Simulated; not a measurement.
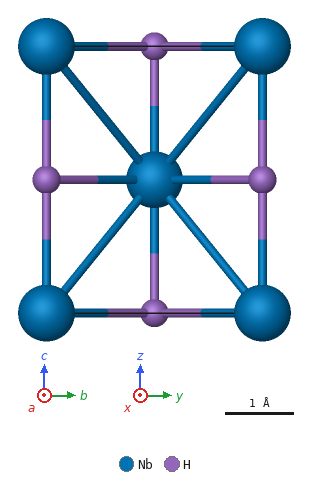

Energy scan for crystalline NbH (I4/mmm), in which the ratio of the cell's length along z to its lengths across, counted as 1 for the reference, is changed at fixed volume (a c/a path), with the atoms kept at their fractional coordinates. x, y and z are the Cartesian axes of the input. The picture shows the reference cell. A ball-and-stick model of the conventional cell (2 times the calculation's cell), seen along the a axis. Lengths and directions refer to the drawn axes.

Theory: DFT PBEsol, scalar-relativistic, plane waves, PAW. Settings: plane-wave cutoff 420 eV; k-point mesh 22 × 22 × 22; occupations gaussian; smearing width 0.15 eV; no spin polarisation. Energies (free energies at the smearing named) are counted from the cell as listed in its source, which wasn't relaxed.

Input
```yaml
crystal:
  lattice:
    - [-1.606964, 1.606964, 1.984301]
    - [1.606964, -1.606964, 1.984301]
    - [1.606964, 1.606964, -1.984301]
  atoms:
    - { symbol: Nb, position: [0.0, 0.0, 0.0] }
    - { symbol: H, position: [0.5, 0.5, 0.0] }
basis:
  ecutwfc: 420
kpoints:
  mp_grid: { grid: [22, 22, 22] }
hamiltonian:
  xc: pbesol
scf:
  occupations: { method: gaussian, width: 0.15 }
output:
  forces: true
  stress: true
  eigenvalues: true
```

What energies does the calculation give (the relative ratio: 0.80, 0.85, 0.92, 0.96, 1.00, 1.05, 1.10, 1.20, 1.30)?

```tsv
axial ratio over its reference value	E − E(ref) (meV/atom)
0.80	238.1
0.85	109.2
0.92	19.1
0.96	2.9
1.00	0.0
1.05	4.0
1.10	9.4
1.20	8.9
1.30	7.4
```

The lowest computed point lies at the relative ratio 1.00 (0.0 meV/atom). The unrelaxed reference is under a pressure of −7.6 GPa. The distortion keeps the space group I4/mmm. At the relative ratio 1.30 the cell of the drawing goes a 3.214 → 2.945 Å, b 3.214 → 2.945 Å, c 3.969 → 4.727 Å.

As a plot:

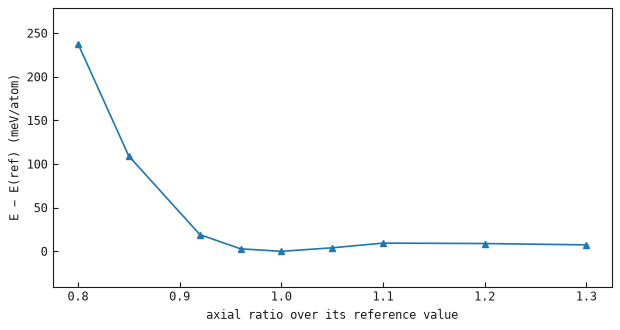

Cost: 9 of the runs behind this (PBEsol single point; inputs of 2 atoms) took 2.9 to 3.3 s of wall time each (median 3 s), on one thread (processor not recorded). The program was a development build.
